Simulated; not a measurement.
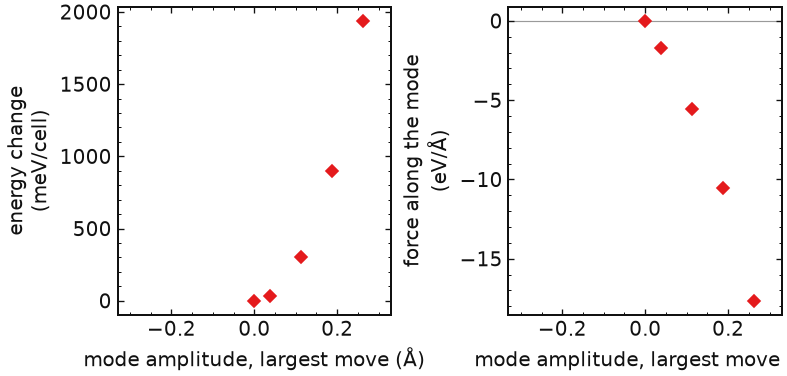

The plot gives the computed energy change and force along the mode against mode amplitude for SnO₂, space group I4_1/amd (No. 141).

The given structure:
```xyz
6
Lattice="-1.9861 1.9861 5.0902 1.9861 -1.9861 5.0902 1.9861 1.9861 -5.0902" Properties=species:S:1:pos:R:3 pbc="T T T"
Sn    0.0000    1.9861    2.5451
Sn    0.0000    0.0000    0.0000
O     0.0000    0.0000    8.1137
O     0.0000    1.9861    4.6117
O     0.0000    0.0000    2.0666
O     0.0000    1.9861    0.4785
```

Displacement pattern for amplitude 1 (x, y, z for each atom, in the order of the cell):
```csv
atom,x,y,z
Sn1,0.12,-0.02,0.00
Sn2,0.12,-0.02,0.00
O3,-1.00,-0.02,0.00
O4,-1.00,-0.02,0.00
O5,0.14,0.14,0.00
O6,0.14,0.14,0.00
```

How it was computed, with an electronic-structure code: a normal mode of the cell frozen into a crystal at growing amplitude, by plane-wave density functional theory with PAW datasets, free energies less that of the undisturbed cell; scalar-relativistic. Level: LDA, no spin polarisation.

| setting | value |
| --- | --- |
| wave cutoff | 420 eV |
| k mesh | 10×10×10 |
| occupations | Gaussian |
| smearing width | 0.05 eV |
| k shift | (0, 0, 0) (mesh steps) |
| start | relaxed |

The points at mode amplitude −0.225, −0.075, 0.15 and 0.3 follow from computed ones by symmetry.

The points at mode amplitude −0.3000 Å, −0.2250 Å, −0.1500 Å, −0.0750 Å, 0.0750 Å, 0.1500 Å, 0.2250 Å and 0.3000 Å are left out of the plot. What values does the calculation give there?

```csv
"mode amplitude, largest move (Å)",energy change (meV/cell),force along the mode (eV/Å)
-0.3000,2684.4,22.3
-0.2250,1350.8,13.8
-0.1500,551.7,7.9
-0.0750,130.8,3.6
0.0750,130.8,-3.6
0.1500,551.7,-7.9
0.2250,1350.8,-13.8
0.3000,2684.4,-22.3
```

Timing: 9 of the runs behind this (LDA single point; inputs of 6 atoms) took 11 to 33 s of wall time each (median 19 s), on 1 to 2 threads of virtual AMD Turin (Zen 5). Launch command of the longest: `dft run input.yaml --threads 2 --pin off --max-ram 5120MiB --backend cpu --events-out ev --progress --plain --runs-dir out`. The hosts were shared, and the program was a development build.
